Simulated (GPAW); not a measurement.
# Ti (Im-3m) in GPAW: further runs

The runs below take Ti through relaxation of cell and atoms, with revPBE+D3(BJ), revPBE+D4, BLYP+D3(BJ).

Everything below comes from runs of GPAW 26.7.0. Logs are shortened: lines on timing, memory, paths and dates and some standing lists are left out, and cuts for length are marked. The log counts tension as positive stress, the text compression.

### Step 1. The crystal as given

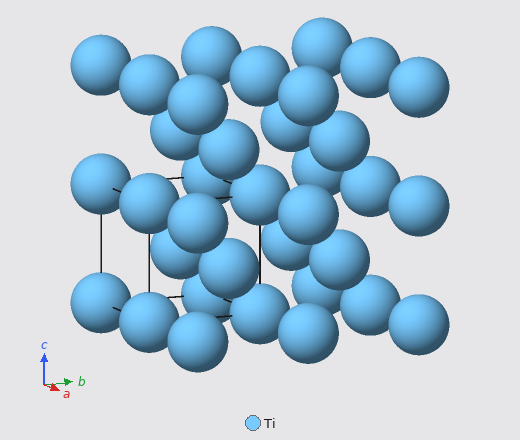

The structure, seen slightly off an axis (titanium blue).

This isn't the form of Ti at room conditions, which is hcp.

### Step 2. Relaxation of cell and atoms, revPBE+D3(BJ)

File run.py:

```python
from ase.calculators.mixing import SumCalculator
from ase.filters import FrechetCellFilter
from ase.io import read, write
from ase.optimize import FIRE
from dftd3.ase import DFTD3
from gpaw import GPAW, PW

atoms = read('Ti.xyz')

calc = GPAW(mode=PW(600),
            xc='revPBE',
            kpts={'size': (11, 11, 11), 'gamma': True},
            occupations={'name': 'fermi-dirac', 'width': 0.05},
            nbands=14,
            convergence={'density': 1e-05, 'forces': 0.0001},
            maxiter=150,
            txt='gpaw.txt')
atoms.calc = SumCalculator([calc, DFTD3(method='revpbe', damping='d3bj')])
opt = FIRE(FrechetCellFilter(atoms), trajectory='relax.traj', logfile='-')
done = opt.run(fmax=0.05, steps=40)
calc.write('gs.gpw')
write('result.traj', atoms)
print('Converged:', done)
print('Cell:', atoms.cell.cellpar().round(4))
print('Volume:', round(atoms.get_volume(), 4))
print(atoms.get_scaled_positions().round(5))
```

File Ti.xyz:

```xyz
1
Lattice="-1.6410000000 1.6410000000 1.6410000000 1.6410000000 -1.6410000000 1.6410000000 1.6410000000 1.6410000000 -1.6410000000" Properties=species:S:1:pos:R:3 pbc="T T T"
Ti     0.0000000000      0.0000000000      0.0000000000
```

Potentials or basis: the program's PAW data sets (release 1.2.1) made for this functional, pw.

The run is started by

```sh
$ OMP_NUM_THREADS=1 python run.py
```

gpaw.txt:

```text
__  _  _
 | _ |_)|_||  |
 |__||  | ||/\| - 26.7.0

Input parameters:
  mode=PW(ecut=600.0),
  convergence={'density': 1e-05, 'forces': 0.0001},
  kpts=MonkhorstPack(size=(11, 11, 11), gamma=True),
  maxiter=150,
  nbands=14,
  occupations=Occupations(name='fermi-dirac', width=0.05),
  xc=XC(name='revPBE')

Diagonalizing LCAO Hamiltonian
Converting LCAO to pw mode

       Ti

Atoms  # Å, Bohr magnetons
|   | symbol |        x |        y |        z |    initial magnetic moments |
|---|--------|----------|----------|----------|-----------------------------|
| 0 |     Ti | 0.000000 | 0.000000 | 0.000000 | ( 0.0000,  0.0000,  0.0000) |

Unit cell  # Å
| periodic |         x |         y |         z |  lengths |     angles |
|----------|-----------|-----------|-----------|----------|------------|
|      yes | -1.641000 |  1.641000 |  1.641000 | 2.842295 | 109.471221 |
|      yes |  1.641000 | -1.641000 |  1.641000 | 2.842295 | 109.471221 |
|      yes |  1.641000 |  1.641000 | -1.641000 | 2.842295 | 109.471221 |

Number of symmetries: 48
Symmetry operations  # r_c * U_cc + t_c -> r_c
|    | kind |            matrix            |
|----|------|------------------------------|
|  0 |  σ   |  1, 1, 1,  0, 0,-1,  0,-1, 0 |
|  1 |  C4  |  1, 1, 1,  0, 0,-1, -1, 0, 0 |
|  2 |  C2  |  1, 1, 1,  0,-1, 0,  0, 0,-1 |
|  3 |  S6  |  1, 1, 1,  0,-1, 0, -1, 0, 0 |
|  4 |  S6  |  1, 1, 1, -1, 0, 0,  0, 0,-1 |
|  5 |  C4  |  1, 1, 1, -1, 0, 0,  0,-1, 0 |
|  6 |  E   |  1, 0, 0,  0, 1, 0,  0, 0, 1 |
|  7 |  σ   |  1, 0, 0,  0, 1, 0, -1,-1,-1 |
|  8 |  σ   |  1, 0, 0,  0, 0, 1,  0, 1, 0 |
[... 213 lines left out ...]
Interpolating wave functions to new cell

       Ti

Atoms  # Å, Bohr magnetons
|   | symbol |        x |        y |        z |    initial magnetic moments |
|---|--------|----------|----------|----------|-----------------------------|
| 0 |     Ti | 0.000000 | 0.000000 | 0.000000 | ( 0.0000,  0.0000,  0.0000) |

Unit cell  # Å
| periodic |         x |         y |         z |  lengths |     angles |
|----------|-----------|-----------|-----------|----------|------------|
|      yes | -1.620833 |  1.620833 |  1.620833 | 2.807366 | 109.471221 |
|      yes |  1.620833 | -1.620833 |  1.620833 | 2.807366 | 109.471221 |
|      yes |  1.620833 |  1.620833 | -1.620833 | 2.807366 | 109.471221 |

Number of symmetries: 48
Symmetry operations  # r_c * U_cc + t_c -> r_c
|    | kind |            matrix            |
|----|------|------------------------------|
|  0 |  σ   |  1, 1, 1,  0, 0,-1,  0,-1, 0 |
|  1 |  C4  |  1, 1, 1,  0, 0,-1, -1, 0, 0 |
|  2 |  C2  |  1, 1, 1,  0,-1, 0,  0, 0,-1 |
|  3 |  S6  |  1, 1, 1,  0,-1, 0, -1, 0, 0 |
|  4 |  S6  |  1, 1, 1, -1, 0, 0,  0, 0,-1 |
|  5 |  C4  |  1, 1, 1, -1, 0, 0,  0,-1, 0 |
|  6 |  E   |  1, 0, 0,  0, 1, 0,  0, 0, 1 |
|  7 |  σ   |  1, 0, 0,  0, 1, 0, -1,-1,-1 |
|  8 |  σ   |  1, 0, 0,  0, 0, 1,  0, 1, 0 |
[... 213 lines left out ...]
Interpolating wave functions to new cell

       Ti

Atoms  # Å, Bohr magnetons
|   | symbol |         x |         y |         z |    initial magnetic moments |
|---|--------|-----------|-----------|-----------|-----------------------------|
| 0 |     Ti | -0.000000 | -0.000000 | -0.000000 | ( 0.0000,  0.0000,  0.0000) |

Unit cell  # Å
| periodic |         x |         y |         z |  lengths |     angles |
|----------|-----------|-----------|-----------|----------|------------|
|      yes | -1.587229 |  1.587229 |  1.587229 | 2.749161 | 109.471221 |
|      yes |  1.587229 | -1.587229 |  1.587229 | 2.749161 | 109.471221 |
|      yes |  1.587229 |  1.587229 | -1.587229 | 2.749161 | 109.471221 |

Number of symmetries: 48
Symmetry operations  # r_c * U_cc + t_c -> r_c
|    | kind |            matrix            |
|----|------|------------------------------|
|  0 |  σ   |  1, 1, 1,  0, 0,-1,  0,-1, 0 |
|  1 |  C4  |  1, 1, 1,  0, 0,-1, -1, 0, 0 |
|  2 |  C2  |  1, 1, 1,  0,-1, 0,  0, 0,-1 |
|  3 |  S6  |  1, 1, 1,  0,-1, 0, -1, 0, 0 |
|  4 |  S6  |  1, 1, 1, -1, 0, 0,  0, 0,-1 |
|  5 |  C4  |  1, 1, 1, -1, 0, 0,  0,-1, 0 |
|  6 |  E   |  1, 0, 0,  0, 1, 0,  0, 0, 1 |
|  7 |  σ   |  1, 0, 0,  0, 1, 0, -1,-1,-1 |
|  8 |  σ   |  1, 0, 0,  0, 0, 1,  0, 1, 0 |
[... 926 lines left out ...]
Stress tensor  # eV/Ang^3
|         x |         y |         z |
|-----------|-----------|-----------|
| -0.120995 |  0.000000 | -0.000000 |
|  0.000000 | -0.120995 |  0.000000 |
| -0.000000 |  0.000000 | -0.120995 |

Forces  # eV/Ang
|       x |        y |        z |
|---------|----------|----------|
| 0.00000 | -0.00000 | -0.00000 |  # Ti   0

Interpolating wave functions to new cell

       Ti

Atoms  # Å, Bohr magnetons
|   | symbol |        x |        y |         z |    initial magnetic moments |
|---|--------|----------|----------|-----------|-----------------------------|
| 0 |     Ti | 0.000000 | 0.000000 | -0.000000 | ( 0.0000,  0.0000,  0.0000) |
[... 222 lines left out ...]
Stress tensor  # eV/Ang^3
|         x |         y |         z |
|-----------|-----------|-----------|
| -0.107908 | -0.000000 | -0.000000 |
| -0.000000 | -0.107908 |  0.000000 |
| -0.000000 |  0.000000 | -0.107908 |

Forces  # eV/Ang
|        x |       y |       z |
|----------|---------|---------|
| -0.00000 | 0.00000 | 0.00000 |  # Ti   0

Interpolating wave functions to new cell

       Ti

Atoms  # Å, Bohr magnetons
|   | symbol |        x |        y |         z |    initial magnetic moments |
|---|--------|----------|----------|-----------|-----------------------------|
| 0 |     Ti | 0.000000 | 0.000000 | -0.000000 | ( 0.0000,  0.0000,  0.0000) |
[... 1183 lines left out ...]
Stress tensor  # eV/Ang^3
|         x |         y |         z |
|-----------|-----------|-----------|
| -0.078582 | -0.000000 | -0.000000 |
| -0.000000 | -0.078582 | -0.000000 |
| -0.000000 | -0.000000 | -0.078582 |

Forces  # eV/Ang
|       x |        y |        z |
|---------|----------|----------|
| 0.00000 | -0.00000 | -0.00000 |  # Ti   0

Interpolating wave functions to new cell

       Ti

Atoms  # Å, Bohr magnetons
|   | symbol |        x |        y |         z |    initial magnetic moments |
|---|--------|----------|----------|-----------|-----------------------------|
| 0 |     Ti | 0.000000 | 0.000000 | -0.000000 | ( 0.0000,  0.0000,  0.0000) |
[... 170 lines left out ...]
SCF iterations
|iter     | |      energy | eigst |  dens |force |
|---------|-|-------------|-------|-------|------|
|iter:   1| |   -6.158733 | -4.78 |       |      |
|iter:   2| |   -6.158733 | -7.39 | -3.60 |      |
|iter:   3| |   -6.158738c| -6.53 | -3.65 |      |
|iter:   4| |   -6.158739c| -7.61c| -4.43 |      |
|iter:   5| |   -6.158739c| -8.26c| -4.69 |      |
|iter:   6| |   -6.158739c|-10.01c| -5.77c|      |
|iter:   7| |   -6.158739c|-10.54c| -6.22c|-25.32c|

Converged in 7 steps
Energy contributions relative to reference atoms: (reference = -23227.461611)

Energy contributions:
  Kinetic:           9.158057
  Coulomb:          -7.716618
  Zero:              0.008986
  External:          0.000000
  Xc:               -7.600295
  Entropy:          -0.017740
  Spinorbit:         0.000000
  ----------------------------
  Free energy:      -6.167609
  Extrapolated:     -6.158739
[... 25 lines left out ...]
Stress tensor  # eV/Ang^3
|         x |         y |         z |
|-----------|-----------|-----------|
| -0.078974 | -0.000000 | -0.000000 |
| -0.000000 | -0.078974 |  0.000000 |
| -0.000000 |  0.000000 | -0.078974 |

Forces  # eV/Ang
|       x |       y |        z |
|---------|---------|----------|
| 0.00000 | 0.00000 | -0.00000 |  # Ti   0

# Writing to gs.gpw (mode='')
```

Wall time 76 s (1 thread of Arm Neoverse V1, shared host); peak memory 0.21 GiB.

What came out:

| Quantity | Value |
| --- | --- |
| Free energy | -7.3990 eV |
| Relaxed volume | 15.83 Å³/atom |
| Relaxed cell | a = 2.740 Å, b = 2.740 Å, c = 2.740 Å, α = 109.47°, β = 109.47°, γ = 109.47° |
| Space group after relaxing | Im-3m (No. 229) |
| Energy gained by relaxing | 63.9 meV/atom |
| Ionic steps | 13 |
| Pressure after relaxing | -0.5 GPa |
| Band gap on the k mesh | none (metal or under the smearing width) |
| Dispersion energy per atom | -1.231 eV |

Step by step:
```tsv
step	energy change (eV)	largest force (eV/Å)	pressure (GPa)	volume (Å³)
1	0.0000	0.0000	-11.21	17.68
2	-0.0358	0.0000	-8.08	17.03
3	-0.0635	0.0000	-1.66	15.99
4	-0.0420	0.0000	7.03	14.95
5	-0.0455	0.0000	6.33	15.02
6	-0.0512	0.0000	5.04	15.16
7	-0.0575	0.0000	3.31	15.36
8	-0.0621	0.0000	1.35	15.60
9	-0.0639	0.0000	-0.62	15.85
10	-0.0639	0.0000	-0.61	15.85
11	-0.0639	0.0000	-0.58	15.85
12	-0.0639	0.0000	-0.54	15.84
13	-0.0639	0.0000	-0.49	15.83
```

Final structure:
```cif
data_structure
_symmetry_space_group_name_H-M 'P 1'
_symmetry_Int_Tables_number 1
_cell_length_a 2.7400
_cell_length_b 2.7400
_cell_length_c 2.7400
_cell_angle_alpha 109.471
_cell_angle_beta 109.471
_cell_angle_gamma 109.471
_cell_volume 15.83
loop_
_atom_site_label
_atom_site_type_symbol
_atom_site_fract_x
_atom_site_fract_y
_atom_site_fract_z
_atom_site_occupancy
Ti1 Ti 0.00000 0.00000 0.00000 1
```

Levels at points of the mesh, in eV from the Fermi level:
```
           k point  band 4  band 5  band 6  band 7  band 8  band 9
(0.00, 0.00, 0.00)  -32.11   -6.08    1.10    1.10    1.10    3.06
```

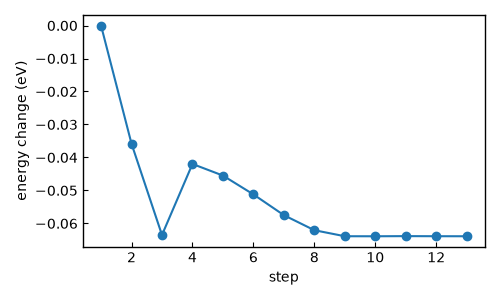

Energy along the run.

Caveat: the grids may change between steps; the volume moved by -10 % from the deposited cell, more than functionals usually miss.

(Continued in part 2 of 2.)
